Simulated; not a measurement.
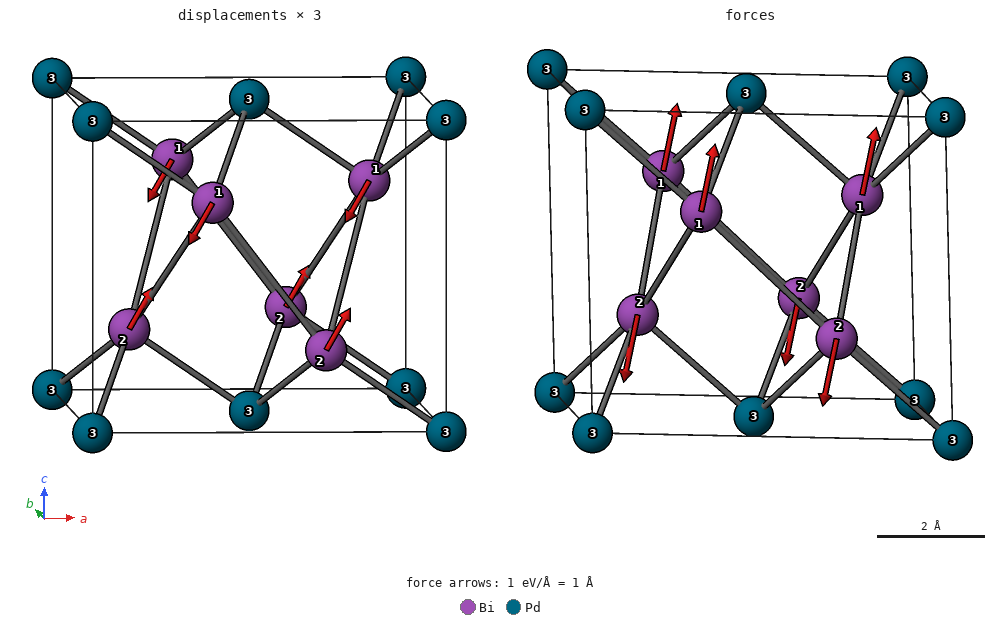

Left: a symmetric starting cell of Bi2Pd (made from another compound by putting Pd in place of Pt), with red arrows for the displacements applied to it (without the part that the change of the cell carries along). Right: the displaced structure with the computed forces. Besides, the cell is strained by +5.4 % along [1 0 −2], +0.2 % roughly along [1 0 1], −6.2 % along b (volume −1.1 %). Style: ball-and-stick. Shown: the conventional cell (2 times the calculation's cell), slightly off an axis. Lengths and directions refer to the drawn axes.

Level of theory: DFT PBE, scalar-relativistic, plane waves, PAW. (plane-wave cutoff 420 eV; k-point mesh 12 × 12 × 8; occupations gaussian; smearing width 0.1 eV; no spin polarisation)

**Describe the distortion and the response.**

The Bi atoms are displaced by 0.31 Å relative to the cell: Bi2 0.31 Å along [1 0 2]. No relaxation follows. The starting cell wasn't computed here and needn't be at equilibrium, so the pressure needn't be due to the change alone. Some distances before and after: Bi–Bi 3.742 → 4.394 Å, Bi–Bi 3.697 → 3.168 Å, Bi–Pd 2.816 → 2.955 to 2.995 Å, Bi–Bi 3.615 → 3.607 Å. The space group stays C2/m (No. 12). The pressure is −3.4 GPa (not all of it need come from the change, since the unchanged cell can be under pressure at this level too). The principal stresses (compression positive) are −1.7 GPa along [2 0 3], −2.0 GPa along b, −6.4 GPa along [3 0 −2]. The largest forces, 1.3 eV/Å, act on Bi1 and Bi2; on Bi1 it points roughly along [1 0 3]. The forces mostly point back along the displacements (cosine −0.95).

Time and hardware: the PBE single point behind this (3 atoms in its input) took 34 s of wall time on one thread (processor not recorded). Command: `dft run input.yaml --threads 1 --pin off --max-ram 1331MiB --backend cpu --events-out ev --progress --plain --runs-dir out`. The program was a development build.
